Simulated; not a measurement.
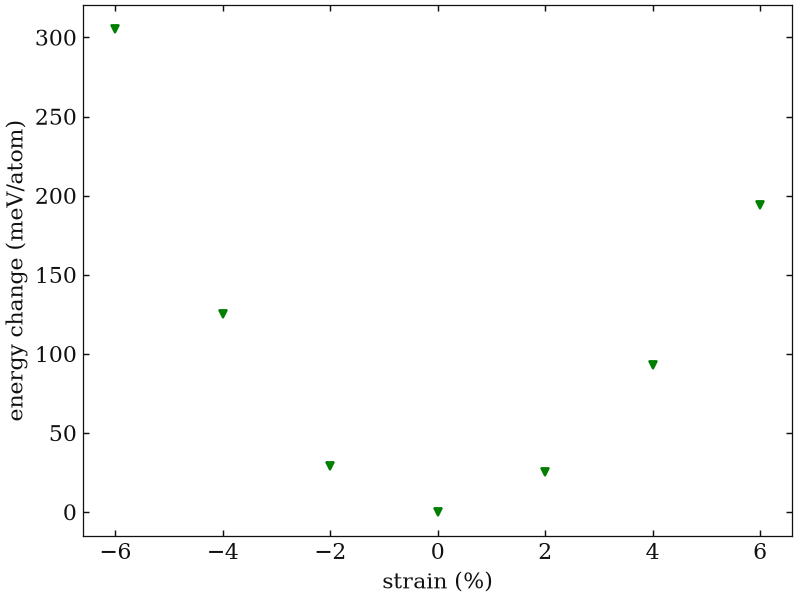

The picture above shows the energy change against strain.

How it was computed, with an electronic-structure code: energy, stress and cell of a relaxed crystal along a series of strains, atoms and what the cell freedom names relaxed within the symmetry; stress is positive in compression; plane waves with PAW datasets, Γ-centred k mesh; energies extrapolated to zero smearing. Level: PBEsol, no spin polarisation.

> For which of these solids was it computed?
A. Si₂Ni, Fm-3m (No. 225), 13.1 Å³/atom, strain kind shear ca
B. MoS₂, P6_3/mmc (No. 194), 17.9 Å³/atom, strain kind biaxial ab
C. CoSn, P6/mmm (No. 191), 16.4 Å³/atom, strain kind isotropic

C, CoSn: energy change from 0 meV/atom to 305 meV/atom. The others give: Si₂Ni, energy change from 0.00 meV/atom to 45.03 meV/atom; MoS₂, energy change from 0 meV/atom to 125 meV/atom.

For CoSn, limits of the calculation: no spin polarisation, a magnetic state may lie lower.

For MoS₂, limits of the calculation: a crossing between the sampled k points may be missed; coarse k mesh.

For Si₂Ni, limits of the calculation: given cell holds a small stress on this mesh; no spin polarisation, a magnetic state may lie lower.

Wall-clock times with 6 atoms in the input: PBEsol cell relaxation (6 runs), 32 to 53 s each; PBEsol single point (9 runs), 12 to 53 s each; PBEsol relaxation (5 runs), 2.3 to 2.7 min each. They ran on one thread of various AMD EPYC, Arm Neoverse and Intel Xeon processors. Each time covers all that its run computed. The hosts were shared, so the times are rough. The program was a development build.
